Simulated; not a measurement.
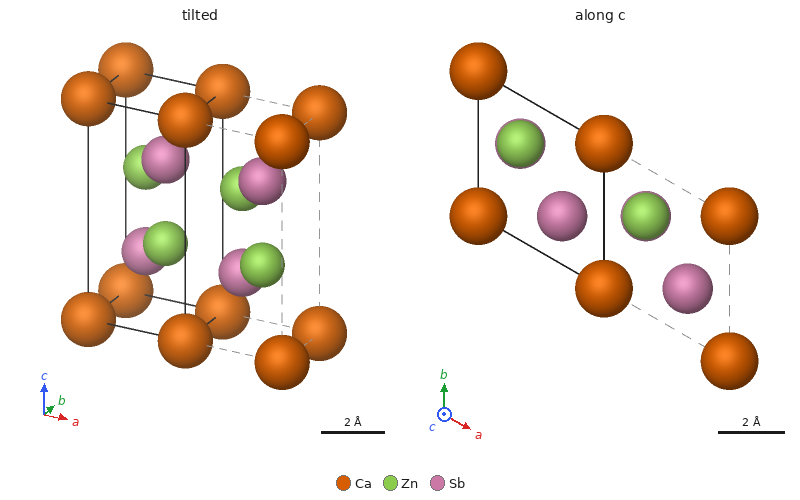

A spheres-only rendering, viewed slightly off an axis and along the c axis. The picture spans 2×1×1 cells, one conventional unit cell being drawn with solid lines. Cell: a = 4.411 Å, b = 4.411 Å, c = 7.196 Å, α = 90.00°, β = 90.00°, γ = 120.00°.

Explain the picture.

Chemical formula CaZn₂Sb₂. The lattice is primitive hexagonal and the space group P-3m1 (No. 164). Its structure type: CaAl₂Si₂ type. It has 5 atoms to the cell (1 Ca, 2 Zn, 2 Sb). The Ca atoms are each bonded to six Sb in an octahedral arrangement at about 3.1 Å. Around each Zn lie four Sb in a tetrahedral arrangement at about 2.7 Å. About every Sb there are four Zn and three Ca (about 2.7 Å to Zn, 3.1 Å to Ca).

The model was built from a structure as deposited in the Crystallography Open Database. Later steps of the study changed the cell or its atoms. The atoms were relaxed in a fixed cell with the program, DFT PBEsol, scalar-relativistic, plane waves, PAW.

The PBEsol relaxation behind this (5 atoms in its input) took 2.7 min (wall time) on one thread of Arm Neoverse V1, with a peak memory of 0.62 GiB. The host was shared, and the program was a development build.
